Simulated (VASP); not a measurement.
# Run report: Ge, single-point calculation at one volume of an equation of state (part 2 of 2)

Ge (P4₃2₁2, 12 atoms in the cell); Kohn-Sham DFT of a periodic cell, PBEsol, VASP PAW PBE potentials, recommended, no spin polarisation (VASP 6.6.1); cutoff 520 eV, 5×5×4 k-mesh, fermi-dirac of 0.05 eV. The structure derives from an entry of the Crystallography Open Database. Its volume is 1.04 times that of the source entry. It belongs to a series of runs on one base structure; here: volume scaled by 1.04.

Geometry of the input (Å; fractional positions):
```
6.0080  0.0000  0.0000
0.0000  6.0080  0.0000
0.0000  0.0000  7.0719
Ge 0.3750  0.1667  0.7500
Ge 0.3333  0.8750  0.5000
Ge 0.6250  0.8333  0.2500
Ge 0.6667  0.1250  0.0000
Ge 0.8750  0.3333  0.5000
Ge 0.8333  0.6250  0.7500
Ge 0.1250  0.6667  0.0000
Ge 0.1667  0.3750  0.2500
Ge 0.5750  0.4250  0.2500
Ge 0.9250  0.9250  0.5000
Ge 0.4250  0.5750  0.7500
Ge 0.0750  0.0750  0.0000
```

Parts of OUTCAR, continued:
```
     57     -19.1272      2.00000
     58     -19.1250      2.00000
     59     -19.0968      2.00000
     60     -19.0947      2.00000
     61      -6.8676      2.00000
     62      -6.1392      2.00000
     63      -4.7204      2.00000
     64      -4.6705      2.00000
     65      -3.8767      2.00000
     66      -3.7257      2.00000
     67      -2.9232      2.00000
     68      -2.7708      2.00000
     69      -1.8242      2.00000
     70      -1.6577      2.00000
     71       0.0386      2.00000
     72       0.2127      2.00000
     73       0.8468      2.00000
     74       1.3347      2.00000
     75       1.8029      2.00000
     76       2.0470      2.00000
     77       2.4415      2.00000
     78       2.8481      2.00000
     79       2.8885      2.00000
     80       3.5925      2.00000
     81       3.6361      2.00000
     82       4.1266      2.00000
     83       4.5394      1.99995
     84       4.7044      1.99866
     85       5.6606      0.00001
     86       6.5504      0.00000
     87       6.9996      0.00000
     88       7.1394      0.00000
     89       7.6143      0.00000
     90       7.7344      0.00000
     91       8.0943      0.00000
     92       8.6023      0.00000
     93       8.8958      0.00000
     94       8.9471      0.00000
     95       9.1640      0.00000
     96       9.2062      0.00000

 k-point     4 :       0.2000    0.2000    0.0000
  band No.  band energies     occupation
      1     -19.4548      2.00000
      2     -19.4400      2.00000
      3     -19.4373      2.00000
      4     -19.4301      2.00000
      5     -19.4212      2.00000
      6     -19.4157      2.00000
      7     -19.4143      2.00000
      8     -19.4098      2.00000
      9     -19.3940      2.00000
     10     -19.3911      2.00000
     11     -19.3853      2.00000
     12     -19.3823      2.00000
     13     -19.3782      2.00000
     14     -19.3620      2.00000
     15     -19.3506      2.00000
     16     -19.3441      2.00000
     17     -19.3306      2.00000
     18     -19.3287      2.00000
     19     -19.3285      2.00000
     20     -19.3213      2.00000
     21     -19.3150      2.00000
     22     -19.3150      2.00000
     23     -19.3111      2.00000
     24     -19.3028      2.00000
     25     -19.3009      2.00000
     26     -19.2889      2.00000
     27     -19.2875      2.00000
     28     -19.2824      2.00000
     29     -19.2780      2.00000
     30     -19.2749      2.00000
     31     -19.2636      2.00000
     32     -19.2621      2.00000
     33     -19.2614      2.00000
     34     -19.2478      2.00000
     35     -19.2477      2.00000
     36     -19.2398      2.00000
     37     -19.2371      2.00000
     38     -19.2365      2.00000
     39     -19.2344      2.00000
     40     -19.2239      2.00000
     41     -19.2175      2.00000
     42     -19.2098      2.00000
     43     -19.2032      2.00000
     44     -19.1970      2.00000
     45     -19.1917      2.00000
     46     -19.1845      2.00000
     47     -19.1720      2.00000
     48     -19.1659      2.00000
     49     -19.1625      2.00000
     50     -19.1583      2.00000
     51     -19.1541      2.00000
     52     -19.1539      2.00000
     53     -19.1454      2.00000
     54     -19.1453      2.00000
     55     -19.1412      2.00000
     56     -19.1362      2.00000
     57     -19.1264      2.00000
     58     -19.1137      2.00000
     59     -19.1001      2.00000
     60     -19.0934      2.00000
     61      -7.1667      2.00000
     62      -5.1738      2.00000
     63      -5.0752      2.00000
     64      -4.7571      2.00000
     65      -4.6232      2.00000
     66      -3.3533      2.00000
     67      -2.8176      2.00000
     68      -2.2905      2.00000
     69      -2.2663      2.00000
     70      -1.0791      2.00000
     71      -0.1722      2.00000
     72       0.0050      2.00000
     73       0.6922      2.00000
     74       1.3543      2.00000
     75       2.0075      2.00000
     76       2.2590      2.00000
     77       2.2643      2.00000
     78       2.7787      2.00000
     79       2.8195      2.00000
     80       2.9098      2.00000
     81       3.7361      2.00000
     82       3.8195      2.00000
     83       4.2308      2.00000
     84       4.7218      1.99810
     85       5.9576      0.00000
     86       6.7844      0.00000
     87       6.9636      0.00000
     88       7.1401      0.00000
     89       7.7364      0.00000
     90       7.7704      0.00000
     91       8.2299      0.00000
     92       8.3693      0.00000
     93       8.8978      0.00000
     94       8.9944      0.00000
     95       9.4033      0.00000
     96       9.5390      0.00000

 k-point     5 :       0.4000    0.2000    0.0000
  band No.  band energies     occupation
      1     -19.4482      2.00000
      2     -19.4428      2.00000
      3     -19.4378      2.00000
      4     -19.4359      2.00000
      5     -19.4195      2.00000
      6     -19.4170      2.00000
      7     -19.4147      2.00000
      8     -19.4141      2.00000
      9     -19.3876      2.00000
     10     -19.3860      2.00000
     11     -19.3803      2.00000
     12     -19.3759      2.00000
     13     -19.3713      2.00000
     14     -19.3633      2.00000
     15     -19.3612      2.00000
     16     -19.3523      2.00000
     17     -19.3360      2.00000
     18     -19.3355      2.00000
     19     -19.3242      2.00000
     20     -19.3214      2.00000
     21     -19.3123      2.00000
     22     -19.3081      2.00000
     23     -19.3034      2.00000
     24     -19.3001      2.00000
     25     -19.2948      2.00000
     26     -19.2883      2.00000
     27     -19.2851      2.00000
     28     -19.2820      2.00000
     29     -19.2761      2.00000
     30     -19.2728      2.00000
     31     -19.2693      2.00000
     32     -19.2653      2.00000
     33     -19.2576      2.00000
     34     -19.2509      2.00000
     35     -19.2486      2.00000
     36     -19.2439      2.00000
     37     -19.2365      2.00000
     38     -19.2315      2.00000
     39     -19.2245      2.00000
     40     -19.2218      2.00000
     41     -19.2153      2.00000
     42     -19.2071      2.00000
     43     -19.2042      2.00000
     44     -19.1988      2.00000
     45     -19.1934      2.00000
     46     -19.1899      2.00000
     47     -19.1769      2.00000
     48     -19.1751      2.00000
     49     -19.1602      2.00000
     50     -19.1570      2.00000
     51     -19.1543      2.00000
     52     -19.1518      2.00000
     53     -19.1482      2.00000
     54     -19.1415      2.00000
     55     -19.1407      2.00000
     56     -19.1386      2.00000
     57     -19.1308      2.00000
     58     -19.1221      2.00000
     59     -19.1011      2.00000
     60     -19.0976      2.00000
     61      -6.7187      2.00000
     62      -5.9955      2.00000
     63      -4.8056      2.00000
     64      -4.6279      2.00000
     65      -4.4152      2.00000
     66      -3.7731      2.00000
     67      -3.1707      2.00000
     68      -2.8691      2.00000
     69      -1.7774      2.00000
     70      -1.4661      2.00000
     71       0.0266      2.00000
     72       0.1149      2.00000
     73       0.9356      2.00000
     74       1.4164      2.00000
     75       1.9994      2.00000
     76       2.3084      2.00000
     77       2.8072      2.00000
     78       3.3347      2.00000
     79       3.5008      2.00000
     80       3.7940      2.00000
     81       3.9520      2.00000
     82       4.0671      2.00000
     83       4.6426      1.99961
     84       4.7590      1.99600
     85       5.6189      0.00003
     86       5.9165      0.00000
     87       6.5132      0.00000
     88       7.0632      0.00000
     89       7.3900      0.00000
     90       7.5059      0.00000
     91       7.9006      0.00000
     92       7.9854      0.00000
     93       8.3100      0.00000
     94       8.5269      0.00000
     95       9.0789      0.00000
     96       9.2038      0.00000

 k-point     6 :       0.4000    0.4000    0.0000
  band No.  band energies     occupation
      1     -19.4439      2.00000
      2     -19.4421      2.00000
      3     -19.4420      2.00000
      4     -19.4394      2.00000
      5     -19.4211      2.00000
      6     -19.4206      2.00000
      7     -19.4115      2.00000
      8     -19.4095      2.00000
      9     -19.3807      2.00000
     10     -19.3788      2.00000
     11     -19.3764      2.00000
     12     -19.3752      2.00000
     13     -19.3714      2.00000
     14     -19.3657      2.00000
     15     -19.3654      2.00000
     16     -19.3573      2.00000
     17     -19.3316      2.00000
     18     -19.3304      2.00000
     19     -19.3263      2.00000
     20     -19.3164      2.00000
     21     -19.3155      2.00000
     22     -19.3071      2.00000
     23     -19.3040      2.00000
     24     -19.3020      2.00000
     25     -19.2976      2.00000
     26     -19.2962      2.00000
     27     -19.2833      2.00000
     28     -19.2801      2.00000
     29     -19.2773      2.00000
     30     -19.2746      2.00000
     31     -19.2724      2.00000
     32     -19.2618      2.00000
     33     -19.2521      2.00000
     34     -19.2439      2.00000
     35     -19.2407      2.00000
     36     -19.2404      2.00000
     37     -19.2343      2.00000
     38     -19.2338      2.00000
     39     -19.2261      2.00000
     40     -19.2237      2.00000
     41     -19.2088      2.00000
     42     -19.2068      2.00000
     43     -19.2020      2.00000
     44     -19.2015      2.00000
     45     -19.1894      2.00000
     46     -19.1826      2.00000
     47     -19.1793      2.00000
     48     -19.1775      2.00000
     49     -19.1668      2.00000
     50     -19.1663      2.00000
     51     -19.1591      2.00000
     52     -19.1555      2.00000
     53     -19.1525      2.00000
     54     -19.1522      2.00000
     55     -19.1361      2.00000
     56     -19.1348      2.00000
     57     -19.1265      2.00000
     58     -19.1203      2.00000
     59     -19.1078      2.00000
     60     -19.1046      2.00000
     61      -6.2791      2.00000
     62      -5.6351      2.00000
     63      -5.5112      2.00000
     64      -4.9649      2.00000
     65      -4.2563      2.00000
     66      -4.0658      2.00000
     67      -3.2966      2.00000
     68      -3.1200      2.00000
     69      -1.7855      2.00000
     70      -1.6805      2.00000
     71      -0.0265      2.00000
     72      -0.0017      2.00000
     73       1.5044      2.00000
     74       1.9060      2.00000
     75       2.7104      2.00000
     76       2.8958      2.00000
     77       3.6565      2.00000
     78       3.7528      2.00000
     79       3.7781      2.00000
     80       4.0460      2.00000
     81       4.3112      2.00000
     82       4.4919      1.99998
     83       4.6519      1.99953
     84       4.7876      1.99292
     85       5.3208      0.01306
     86       5.5813      0.00007
     87       5.7909      0.00000
     88       6.7884      0.00000
     89       6.9064      0.00000
     90       7.2132      0.00000
     91       7.5479      0.00000
     92       7.6784      0.00000
     93       7.7086      0.00000
     94       7.9598      0.00000
     95       8.2051      0.00000
     96       8.5232      0.00000

 [... further k-points ...]

------------------------ aborting loop because EDIFF is reached ----------------------------------------

  FORCE on cell =-STRESS in cart. coord.  units (eV):
  Direction    XX          YY          ZZ          XY          YZ          ZX
  --------------------------------------------------------------------------------------
  -------------------------------------------------------------------------------------
  Total       -3.2057318     -3.2057318     -4.2314402     -0.0000000     -0.0000000     -0.0000000
  in kB      -20.1205392    -20.1205392    -26.5583227     -0.0000000     -0.0000000     -0.0000000
  external PRESSURE =     -22.2664671 kB  Pullay stress =       0.0000000 kB

 VOLUME and BASIS-vectors are now :
 -----------------------------------------------------------------------------
  energy-cutoff  :      520.00
  volume of cell :      255.27
      direct lattice vectors                 reciprocal lattice vectors
     6.008035265  0.000000000  0.000000000     0.166443763  0.000000000  0.000000000
     0.000000000  6.008035265  0.000000000     0.000000000  0.166443763  0.000000000
     0.000000000  0.000000000  7.071852639     0.000000000  0.000000000  0.141405661

 POSITION                                       TOTAL-FORCE (eV/Angst)
 -----------------------------------------------------------------------------------
      2.25301      1.00154      5.30389        -0.303158     -0.169051      0.190066
      2.00248      5.25703      3.53593         0.169051     -0.303158      0.190066
      3.75502      5.00650      1.76796         0.303158      0.169051      0.190066
      4.00556      0.75100      0.00000        -0.169051      0.303158      0.190066
      5.25703      2.00248      3.53593        -0.303158      0.169051     -0.190066
      5.00650      3.75502      5.30389         0.169051      0.303158     -0.190066
      0.75100      4.00556      0.00000         0.303158     -0.169051     -0.190066
      1.00154      2.25301      1.76796        -0.169051     -0.303158     -0.190066
      3.45462      2.55341      1.76796         0.550163     -0.550163     -0.000000
      5.55743      5.55743      3.53593        -0.550163     -0.550163     -0.000000
      2.55341      3.45462      5.30389        -0.550163      0.550163     -0.000000
      0.45060      0.45060      0.00000         0.550163      0.550163     -0.000000
 -----------------------------------------------------------------------------------
    total drift:                                0.000000     -0.000000      0.000000

  FREE ENERGIE OF THE ION-ELECTRON SYSTEM (eV)
  ---------------------------------------------------
  free  energy   TOTEN  =       -57.6271353328 eV

  energy  without entropy=      -57.6265587989  energy(sigma->0) =      -57.62684707
```

CONTCAR:
```
Ge
   1.00000000000000
     6.0080352647000002    0.0000000000000000    0.0000000000000000
     0.0000000000000000    6.0080352647000002    0.0000000000000000
     0.0000000000000000    0.0000000000000000    7.0718526387000002
  Ge
    12
Direct
     0.3750000000000000    0.1666999999999987    0.7500000000000000
     0.3333000000000013    0.8750000000000000    0.5000000000000000
     0.6250000000000000    0.8333000000000013    0.2500000000000000
     0.6666999999999987    0.1250000000000000    0.0000000000000000
     0.8750000000000000    0.3333000000000013    0.5000000000000000
     0.8333000000000013    0.6250000000000000    0.7500000000000000
     0.1250000000000000    0.6666999999999987    0.0000000000000000
     0.1666999999999987    0.3750000000000000    0.2500000000000000
     0.5750000000000028    0.4249999999999972    0.2500000000000000
     0.9249999999999972    0.9249999999999972    0.5000000000000000
     0.4249999999999972    0.5750000000000028    0.7500000000000000
     0.0750000000000028    0.0750000000000028    0.0000000000000000

  0.00000000E+00  0.00000000E+00  0.00000000E+00
  0.00000000E+00  0.00000000E+00  0.00000000E+00
  0.00000000E+00  0.00000000E+00  0.00000000E+00
  0.00000000E+00  0.00000000E+00  0.00000000E+00
  0.00000000E+00  0.00000000E+00  0.00000000E+00
  0.00000000E+00  0.00000000E+00  0.00000000E+00
  0.00000000E+00  0.00000000E+00  0.00000000E+00
  0.00000000E+00  0.00000000E+00  0.00000000E+00
  0.00000000E+00  0.00000000E+00  0.00000000E+00
  0.00000000E+00  0.00000000E+00  0.00000000E+00
  0.00000000E+00  0.00000000E+00  0.00000000E+00
  0.00000000E+00  0.00000000E+00  0.00000000E+00
```

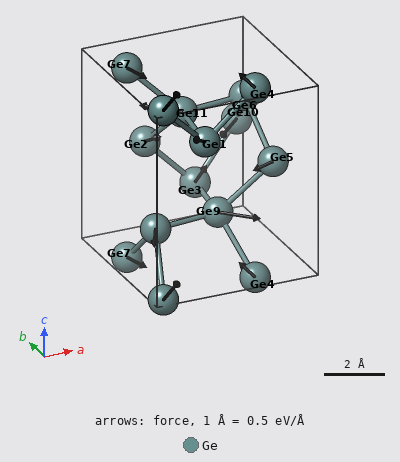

Fig. 1: Forces on the atoms as black arrows (ball-and-stick view of the cell of the calculation, seen at an oblique angle; atoms are numbered from 1 in the order of the input). The largest act on Ge9, Ge10, Ge11, Ge12 (0.78 eV/Å); Ge1, Ge2, Ge3, Ge4, Ge5, Ge6 and 2 more (0.40 eV/Å). The geometry is not a stationary point of this energy.

The PBEsol equation of state behind this (12 atoms in its input) took 4.2 min on 4 MPI ranks of AMD EPYC 7R43 (Zen 3). Launch command: `mpirun -np 4 vasp_std > vasp.out`. The host was shared, so the time is rough.
